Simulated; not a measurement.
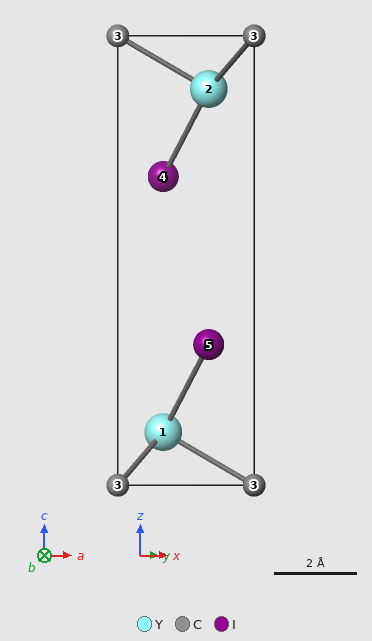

Energy scan for solid Y2CI2 (P-3m1), in which the ratio of the cell's length along z to its lengths across, counted as 1 for the reference, is changed at fixed volume (a c/a path), with the atoms kept at their fractional coordinates. x, y and z are the Cartesian axes of the input. The picture shows the reference cell. A ball-and-stick model of the cell of the calculation, repeated 1 × 1 × 1 with one cell outlined, seen along the b axis.

Computed with DFT LDA, scalar-relativistic, plane waves, PAW. (plane-wave cutoff 420 eV; k-point mesh 12 × 12 × 4; occupations gaussian; smearing width 0.05 eV; no spin polarisation). Energies (free energies at the smearing named) are counted from the cell as listed in its source, which wasn't relaxed.

```
CELL_PARAMETERS angstrom
3.87819 0.00000 0.00000
-1.93910 3.35861 0.00000
0.00000 0.00000 11.06945
ATOMIC_POSITIONS crystal
Y 0.33333 0.66667 0.11828
Y 0.66667 0.33333 0.88172
C 0.00000 0.00000 0.00000
I 0.33333 0.66667 0.68699
I 0.66667 0.33333 0.31301
```

**Predict the energy profile (the relative ratio: 0.85, 0.92, 1.00, 1.10, 1.20).**

```tsv
axial ratio over its reference value	ΔE (meV/atom)
0.85	124.2
0.92	38.6
1.00	0.0
1.10	41.4
1.20	171.4
```

The lowest computed point lies at the relative ratio 1.00 (0.0 meV/atom). At the ends of the scan the energy is 124.2 meV/atom (0.85) and 171.4 meV/atom (1.20). The unrelaxed reference is under a pressure of −4.0 GPa. The distortion keeps the space group P-3m1. At the relative ratio 1.20 the cell of the drawing goes a 3.878 → 3.650 Å, b 3.878 → 3.650 Å, c 11.069 → 12.500 Å. The band gap on the mesh, 0.46 eV in the reference, closes at 1.20.

Cost: 5 of the runs behind this (LDA single point; inputs of 5 atoms) needed 19 to 22 s of wall time each (median 21 s), on one thread (processor not recorded). The program was a development build.
